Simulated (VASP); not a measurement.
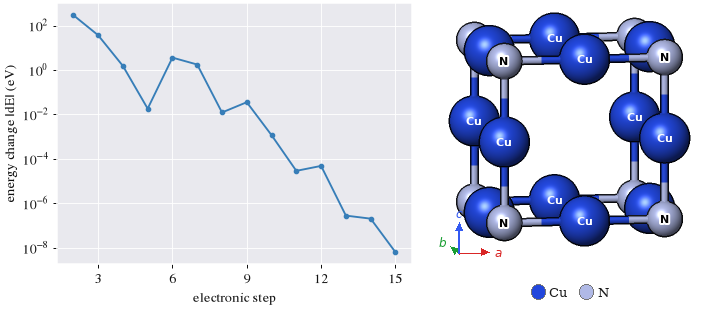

Beside the plot: the structure in its conventional cell.

The plot shows the electronic steps of a calculation: energy change |dE|.

System: Cu3N (Pm-3m, 4 atoms in the cell; hydrostatic strain −5.8%).
Method: DFT, PBE, plane waves, PAW in VASP 6.6.1; cutoff 520 eV, 6×6×6 k-mesh, Fermi–Dirac smearing of 0.02 eV.

**How did this run end?**

The run converged; it took 15 steps. The energy change falls unevenly and jumps up by a factor of two or more twice on the way down, most sharply at step 6 (by a factor of about 200). The jump at step 6 comes where the charge density, held fixed for the first 5 steps, starts to be updated.

**What is the energy change at the start and at the end?**

It starts near 300 and ends near 6 × 10⁻⁹ eV.

The PBE single point behind this (4 atoms in its input) needed 25 s on one MPI rank of Intel Xeon Platinum 8488C. Command: `mpirun -np 1 vasp_std`. The host was shared with other jobs, which can slow a run.
